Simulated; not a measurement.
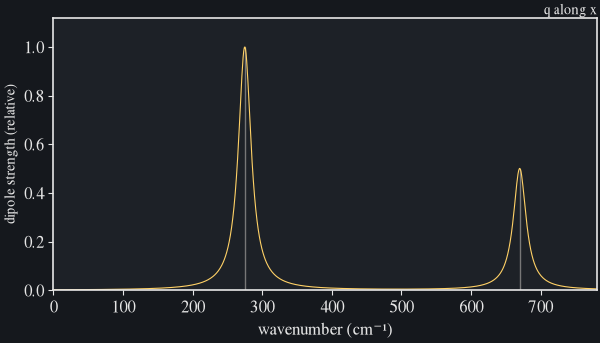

Calculation: optical phonons of an insulator on the approach to the zone centre along x, y and z with the field of polar modes, imaginary frequencies are negative; plane waves with PAW datasets. Level: PBEsol, no spin polarisation.

- wave cutoff: 420 eV
- k mesh: 8×8×8
- occupations: fixed
- pressure: 7 GPa

Structure:
```yaml
crystal:
  lattice:
    - [0.00000, 2.51019, 2.51019]
    - [2.51019, 0.00000, 2.51019]
    - [2.51019, 2.51019, 0.00000]
  atoms:
    - { symbol: Zr, position: [0.00000, 0.00000, 0.00000] }
    - { symbol: O, position: [0.25000, 0.25000, 0.25000] }
    - { symbol: O, position: [0.75000, 0.75000, 0.75000] }
```

**Figure.** Polar optical modes, transverse and longitudinal, approaching the zone centre along x for ZrO₂, space group Fm-3m (No. 225). Lines are broadened by Lorentzians of 22 cm⁻¹ full width; the spectrum is scaled to its strongest line.

The transverse (TO, twofold) lines lie at 275.0 and the longitudinal (LO) ones at 670.0 cm⁻¹, the same along x, y and z by the cubic symmetry.

Run time: the PBEsol phonon run behind this took 9.6 s on one thread of AMD EPYC 9R45 (Zen 5), with a peak memory of 0.56 GiB. Command: `dft run input.yaml --threads 1 --pin off --max-ram 3072MiB --backend cpu --events-out ev --progress --plain --runs-dir out`. The host was shared, and the program was a development build.
